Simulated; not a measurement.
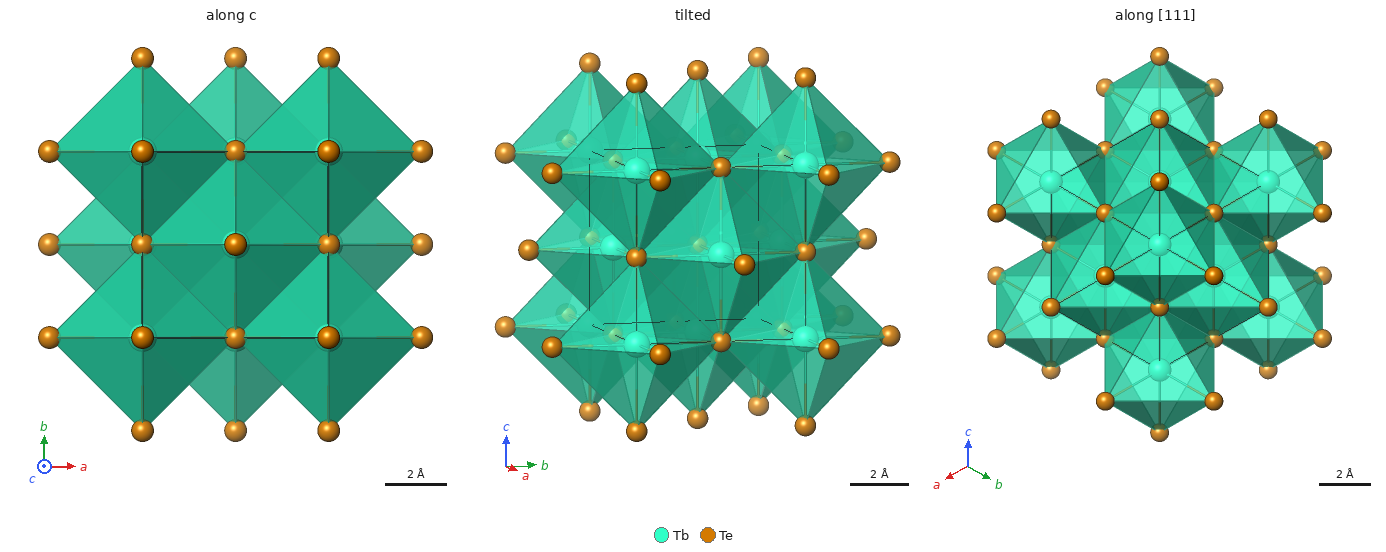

An orthographic polyhedral view of the structure, along the c axis, slightly off an axis and along [111]. The wireframe shows the conventional unit cell. A few atoms beyond the faces are included.

The composition is TbTe.

Identify the structure type.

Rock salt (NaCl type).

What are the neighbours of Te?

Six Tb in an octahedral arrangement at about 3.1 Å.

Describe the bonded network.

The bonds build a three-dimensional framework.

The model was built from a structure as deposited in the Crystallography Open Database. Earlier steps of the study may have refined or changed the cell and positions. It was run through an electronic-structure code as a DFT input.

At this level of theory the cell isn't at rest (compressed, at 5 GPa), so its distances can differ from those at equilibrium, the more so the softer the solid.

Cost: the run behind this (2 atoms in its input) took 11 min of wall time on one thread (processor not recorded). The program was a development build.
